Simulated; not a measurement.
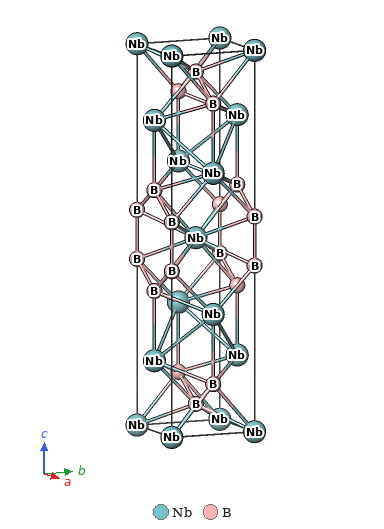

Crystal structure, ball-and-stick style, seen slightly off an axis. The wireframe shows the conventional unit cell. Cell: a = 3.15 Å, b = 3.31 Å, c = 14.12 Å, α = 90.00°, β = 90.00°, γ = 90.00°.

The structure comes from a structure as deposited in the Crystallography Open Database. Earlier steps of the study, as a rule a relaxation of our own, may have changed the cell and positions, so they can lie some per cent off the listed ones. It was run through an electronic-structure code as a DFT input.

Describe the crystal.

The stoichiometry is Nb₃B₄. It takes space group Immm (No. 71) on a body-centred orthorhombic lattice. It has 14 atoms to the cell (6 Nb, 8 B). Counting contacts within bonding distance, the coordination numbers are Nb 11 to 12 (mean 11.3) and B 9. Some metal-metal contacts may not be counted.

The calculation used DFT PBE, scalar-relativistic, plane waves, PAW, with E_cut = 420 eV, k-points about 0.17 Å⁻¹ apart, Gaussian smearing of 0.1 eV, no spin polarisation.

What does the calculation say: metal or gapped?

No gap: in this calculation bands cross the Fermi level.

State the Bader charges by element.

Nb +1.01 to +1.35 e; B -0.93 to -0.75 e.

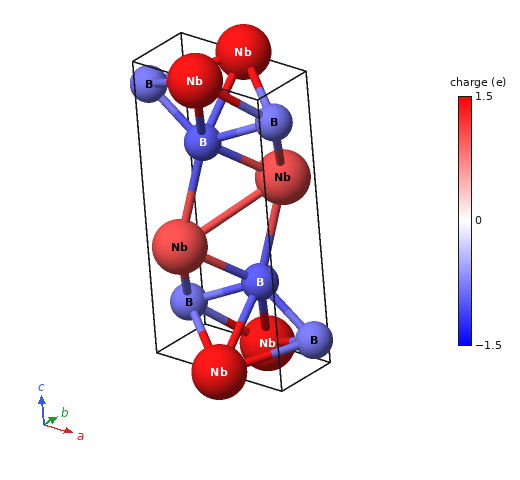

The atoms coloured by those charges. The run's cell of 7 atoms is drawn in a reduced setting, so axes and origin can differ from the first picture.

Can this geometry be taken as optimised?

Yes. All forces vanish to within 0.01 eV/Å. The pressure is 0.0 GPa, close to zero.

Time and hardware: the PBE single point behind this (7 atoms in its input) took 11 min of wall time on one thread of Intel Xeon at 2.5 GHz (Skylake/Cascade Lake), with a peak memory of 2.3 GiB. The command was `dft run input.yaml --threads 1 --pin off --max-ram 2560MiB --backend cpu --events-out ev --progress --plain --runs-dir out`. The host was shared, so the time is rough. The program was a development build.
